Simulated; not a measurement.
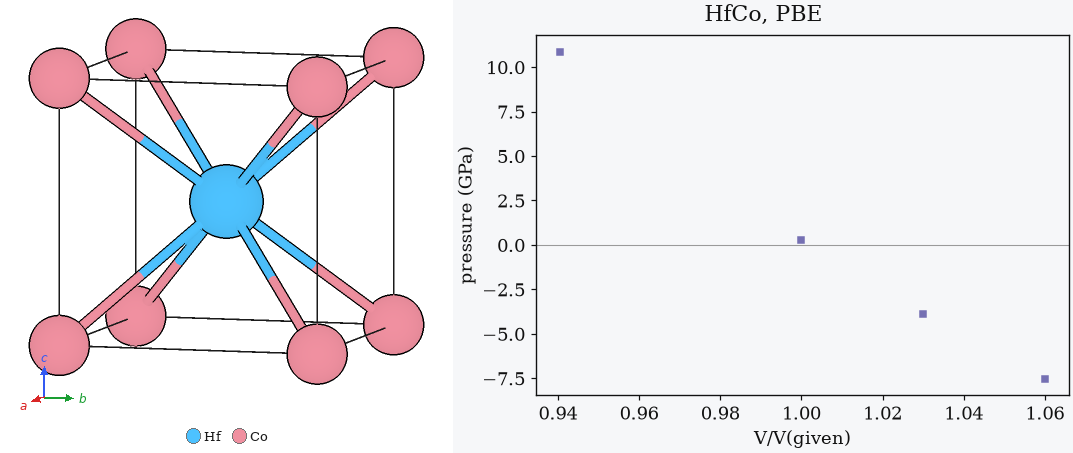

The picture above shows the pressure against V/V(given) for HfCo, space group Pm-3m (No. 221). The conventional cell is drawn beside the plot.

Cell as given: a = 3.164 Å, b = 3.164 Å, c = 3.164 Å, α = 90.00°, β = 90.00°, γ = 90.00°; 2 atoms.

Method: periodic Kohn-Sham DFT of a crystal at fixed atoms, scaled to the stated factor times the given cell; pressure positive in compression. Level: PBE, collinear spin. The state reached is ferromagnetic.

method frozen-core PAW; relativity scalar; k mesh 13×13×13; occupations Fermi–Dirac; smearing width 0.08 eV; wave cutoff 420 eV; PAW set soft_2.

V(given) is 15.84 Å³/atom.

The point at V/V(given) 0.970 is left out of the plot. What does the calculation give there?

```
V/V(given)  pressure (GPa)
     0.970             5.2
```

Caveats: no spin-orbit coupling on heavy atoms.

Time and hardware: 5 timed runs behind this (inputs of 2 atoms) took 14 to 25 s of wall time each (median 15 s), on one thread (processor not recorded). The program was a development build.
